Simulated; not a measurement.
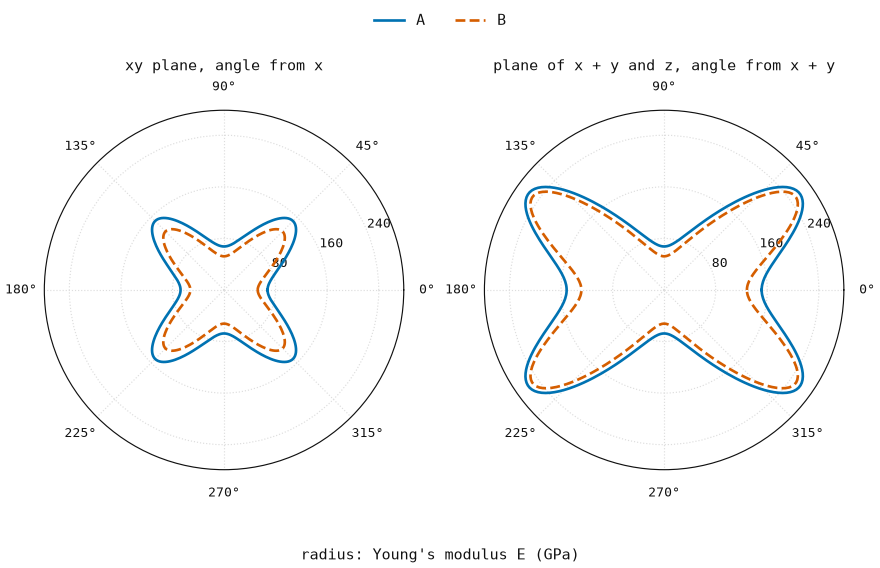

The figure compares two calculations of the directional Young's modulus. The first is for AlCu₃, space group Pm-3m (No. 221).

The given structure:
```
CELL_PARAMETERS angstrom
3.58960 0.00000 0.00000
0.00000 3.58960 0.00000
0.00000 0.00000 3.58960
ATOMIC_POSITIONS crystal
Al 0.00000 0.00000 0.00000
Cu 0.50000 0.50000 0.00000
Cu 0.50000 0.00000 0.50000
Cu 0.00000 0.50000 0.50000
```

Method: elastic stress-strain coefficients at zero temperature from small strains of the given cell, Voigt order xx yy zz yz xz xy, Cartesian axes of the cell vectors; plane waves with PAW datasets, Γ-centred k mesh. Level: LDA, no spin polarisation.

```json
{"setting": "wave cutoff", "value": "420 eV"}
{"setting": "k mesh", "value": "12×12×12"}
{"setting": "occupations", "value": "Fermi–Dirac"}
{"setting": "smearing width", "value": "0.15 eV"}
{"setting": "ions", "value": "relaxed"}
{"setting": "strain amplitude", "value": "0.005"}
```

In the second, the level changes from LDA to r2SCAN, and the cell is that level's own (12.08 against 11.56 Å³/atom). The second calculation uses wave cutoff 500.0 eV.

Q: Which of A and B is the second calculation, and what did the change do?

A: B. The bulk modulus falls from 167.1 to 150.9 GPa (−10 %), the shear modulus falls from 57.8 to 52.2 GPa (−10 %), the least Young's modulus over all directions falls from 67.5 to 52.2 GPa (−23 %) and the largest falls from 258.2 to 250.1 GPa (−3.1 %).

For both, limits of the calculation: metal sensitive to the k mesh.

Wall-clock times with 4 atoms in the input: LDA elastic-constant run, 79 s; r2SCAN elastic-constant run, 3.5 min. They ran on one thread of Intel Xeon Platinum 8488C (Sapphire Rapids). Launch command: `dft run input.yaml --threads 1 --pin off --max-ram 3072MiB --backend cpu --events-out ev --progress --plain --runs-dir out`. The times give a sense of scale, and aren't a controlled comparison. The hosts were shared with other jobs. The program was a development build.
